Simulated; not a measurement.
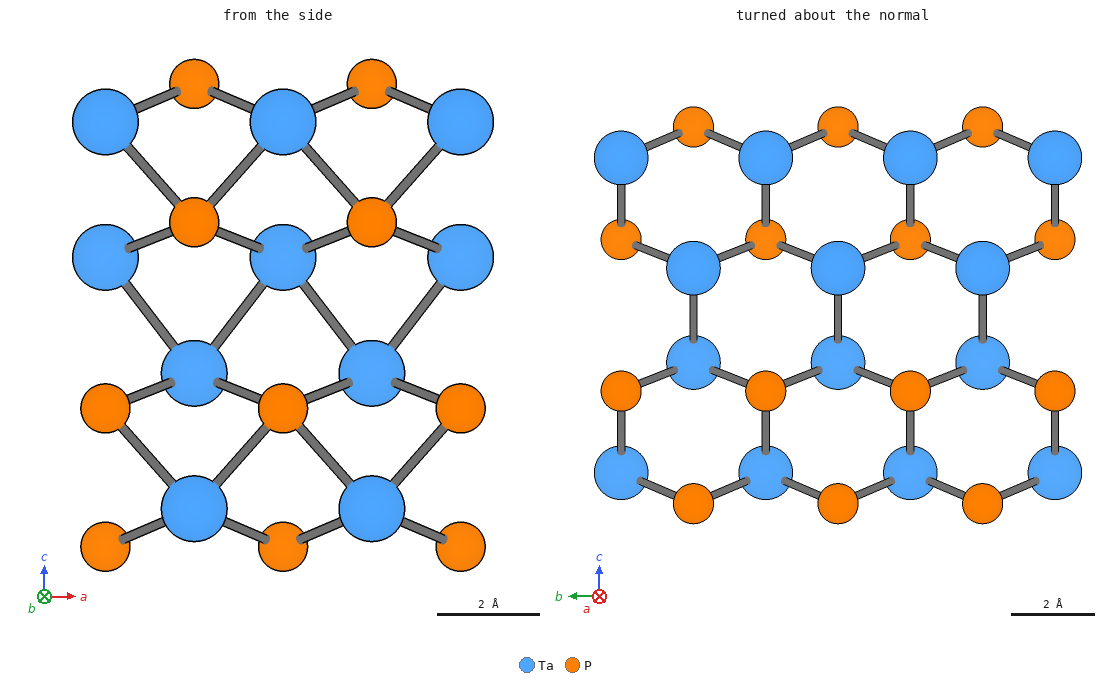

A ball-and-stick picture of a periodic slab, seen from the side and turned about the normal. The surface normal points up in side views; the vacuum is left out. 2×3 cells are drawn in the plane, with atoms at the edges repeated.

The cell holds 4 Ta, 4 P. The slab was cut from bulk TaP (I4_1/amd).

> Which elements lie outermost on each side?

The top face ends in P, the bottom face in P. The two faces are alike.

> Estimate the thickness.

About 9 Å from the lowest to the highest atom.

> What is the stacking of atomic planes, top to bottom?

Eight planes: P / Ta / P / Ta / Ta / P / Ta / P.

> Which (hkl) is this?

(0 0 1).

The calculation: unnamed code, DFT PBE, scalar-relativistic, plane waves, PAW, with E_cut = 420 eV, a 10×10×1 k-point mesh, Gaussian smearing of 0.1 eV, no spin polarisation.

> What is the work function on either side?

4.95 eV on both faces.

Origin of the cell: a structure based on an entry of the Crystallography Open Database, from which, or from its relaxed cell, a slab was cut. The atoms were relaxed in a fixed cell with DFT PBE, scalar-relativistic, plane waves, PAW.

Time and hardware: the PBE relaxation behind this (8 atoms in its input) took 4 min of wall time on 2 threads of Arm Neoverse V2, with a peak memory of 0.75 GiB. Command: `dft run input.yaml --threads 2 --pin off --max-ram 5632MiB --backend cpu --events-out ev --progress --plain --runs-dir out`. The host was shared, and the program was a development build.
